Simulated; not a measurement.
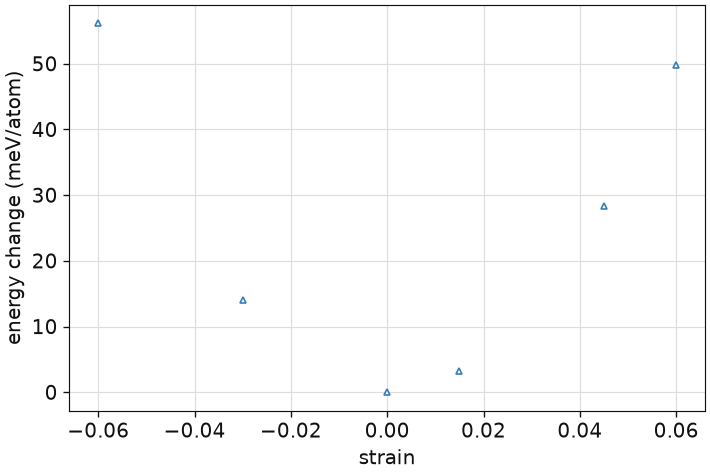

Plotted: energy change against strain for HfSi, space group Pnma (No. 62).

Starting cell:
```yaml
crystal:
  lattice:
    - [6.82181, 0.00000, 0.00000]
    - [0.00000, 3.75964, 0.00000]
    - [0.00000, 0.00000, 5.20174]
  atoms:
    - { symbol: Hf, position: [0.17559, 0.25000, 0.12649] }
    - { symbol: Hf, position: [0.32441, 0.75000, 0.62649] }
    - { symbol: Hf, position: [0.67559, 0.25000, 0.37351] }
    - { symbol: Hf, position: [0.82441, 0.75000, 0.87351] }
    - { symbol: Si, position: [0.04306, 0.25000, 0.64020] }
    - { symbol: Si, position: [0.45694, 0.75000, 0.14020] }
    - { symbol: Si, position: [0.54306, 0.25000, 0.85980] }
    - { symbol: Si, position: [0.95694, 0.75000, 0.35980] }
```

How it was computed, with an electronic-structure code: homogeneous strain of a crystal along one Voigt pattern with engineering shear, fractional coordinates fixed, by plane-wave density functional theory with PAW datasets, free energies less that of the undisturbed cell; scalar-relativistic. Level: PBEsol, no spin polarisation.

- wave cutoff: 420 eV
- k mesh: 6×10×8
- occupations: Gaussian
- smearing width: 0.15 eV
- k shift: (0, 0, 0) (mesh steps)
- start: relaxed
- strain pattern: (1, -1, 0, 0, 0, 0) (xx yy zz yz xz xy with engineering shear)

Does the undistorted structure sit at the bottom of the curve?

Yes: the energy rises on both sides of the starting structure, which is therefore a minimum along this path.

Timing: 6 of the runs behind this (PBEsol single point; inputs of 8 atoms) needed 41 to 84 s of wall time each (median 74 s), on 2 threads of Intel Xeon Platinum 8259CL (Skylake/Cascade Lake) or Intel Xeon at 2.5 GHz (Skylake/Cascade Lake). Launch command: `dft run input.yaml --threads 2 --pin off --max-ram 5120MiB --backend cpu --events-out ev --progress --plain --runs-dir out`. The hosts were shared, so the times are rough. The program was a development build.
